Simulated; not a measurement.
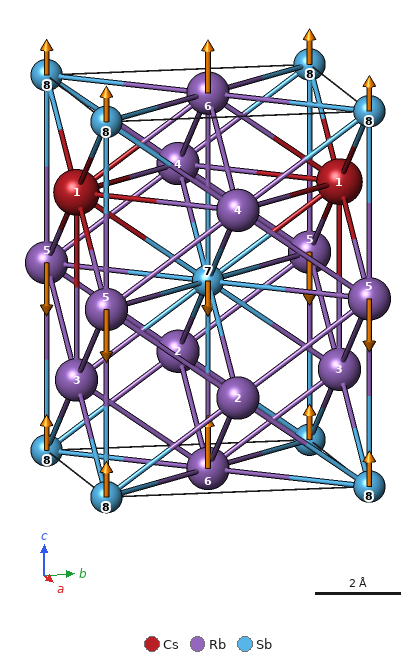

A relaxation of crystalline CsRb5Sb2 (set up in P-4m2). The starting structure is drawn; orange arrows show the displacements (the part carried along by the change of the cell is left out), 10 times their true length.

The picture is a ball-and-stick view of the cell of the calculation, seen slightly off an axis.

Case: 5 of 6 Cs sites taken by Rb, cell and atoms relaxed.

Theory: DFT PBE, scalar-relativistic, plane waves, PAW. Set-up: plane-wave cutoff 420 eV; k-point mesh 6 × 6 × 4; occupations gaussian; smearing width 0.01 eV; no spin polarisation; cell and atoms relaxed; force threshold 0.015 eV/Å; at most 60 steps.

**What did the optimiser do to the structure, and how much energy did it gain?**

Over 3 accepted moves (4 points after the start) the energy falls by 1.9 meV per atom. Largest force component: 0.092 eV/Å at the start, 0.0067 eV/Å at the end. Pressure: 0.12 GPa at the start and −0.01 GPa at the end. At 1 point the geometry stayed and the basis and grid were re-selected for the new cell (energy shift of less than 0.05 meV per atom at most each time). The largest moves relative to the cell, 0.13 Å, are those of Rb5 and Rb6. Rb5 goes along −c. By element the largest moves are Rb 0.13 Å, Sb 0.09 Å. Cs stays in place. The volume changes by +1.4 %, with a = b 6.377 → 6.406 Å (+0.4 %), c 9.019 → 9.060 Å (+0.5 %). Among the contacts that change: Rb5–Sb8 4.509 → 4.748 Å, Rb5–Sb8 (another image) 4.509 → 4.313 Å, Cs1–Rb5 3.905 → 3.999 Å, Rb4–Rb5 3.905 → 3.999 Å. The space group stays P-4m2 (No. 115).

Time and hardware: the PBE cell relaxation behind this (8 atoms in its input) took 4.2 min of wall time on one thread of Arm Neoverse V2, with a peak memory of 0.76 GiB. Command: `dft run input.yaml --threads 1 --pin off --max-ram 2560MiB --backend cpu --events-out ev --progress --plain --runs-dir out`. The host was shared, so the time is rough. The program was a development build.
